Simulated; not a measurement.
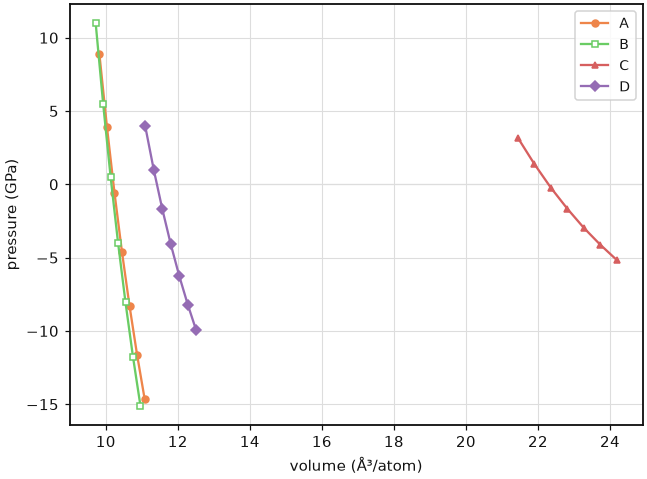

Plotted: pressure against volume, with one curve for each compound, for AlAs, AlN, MgO and SiC (all in space group P6_3mc (No. 186)). The labels are replaced by letters.

Computed with an electronic-structure code: all-electron LAPW DFT, no spin polarisation; energies at scaled volumes of the given cell, shape and fractions fixed, counted from the fit's minimum, third-order Birch-Murnaghan fit. Level: LDA.

- occupations: Fermi–Dirac
- smearing width: 0.05 eV
- potentials: all electron LAPW, scalar relativistic

**Which letter stands for which compound?**

A: AlN; B: SiC; C: AlAs; D: MgO.

Keep in mind: shape and atomic fractions are frozen while scaling, which makes layered, chain and framework solids too stiff.

Run times: 4 timed runs behind this (LDA equation of state; inputs of 4 atoms) took 23 s to 4.5 min of wall time each, on 2 threads of various AMD EPYC and Intel Xeon processors. The hosts were shared with other jobs. The program was a development build.
